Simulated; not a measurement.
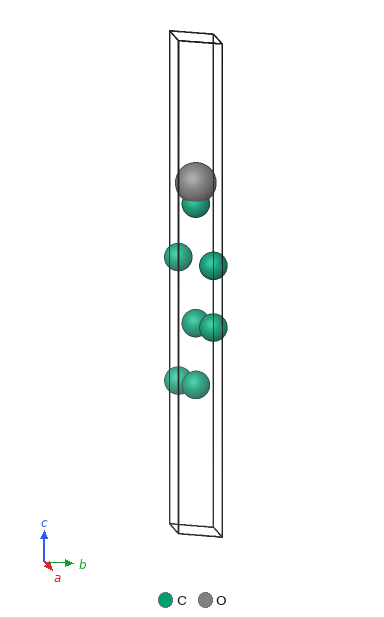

A space-filling rendering, viewed slightly off an axis. The simulation cell is outlined; an atom on or near a face, edge or corner is repeated at each equivalent position. Finite groups of bonded atoms are drawn whole. Cell: a = 2.465 Å, b = 2.465 Å, c = 26.899 Å, α = 90.00°, β = 90.00°, γ = 60.00°.

What structure is drawn here?

The stoichiometry is C$_{7}$O. Counting shared atoms by their share gives 7 C, 1 O, or 8 atoms. O is coordinated by one C at about 1.1 Å.

The initial geometry was a structure based on an entry of the Materials Project, from which, or from its relaxed cell, a slab was cut and an adsorbate added. The atoms were relaxed in a fixed cell with the program, DFT PBE+D3(BJ), scalar-relativistic, plane waves, PAW, but for two held in place.

Timing: the PBE+D3(BJ) relaxation behind this (8 atoms in its input) took 3.4 min (wall time) on one thread of Intel Xeon 6975P-C (Granite Rapids), with a peak memory of 0.45 GiB. The host was shared with other jobs. The program was a development build.
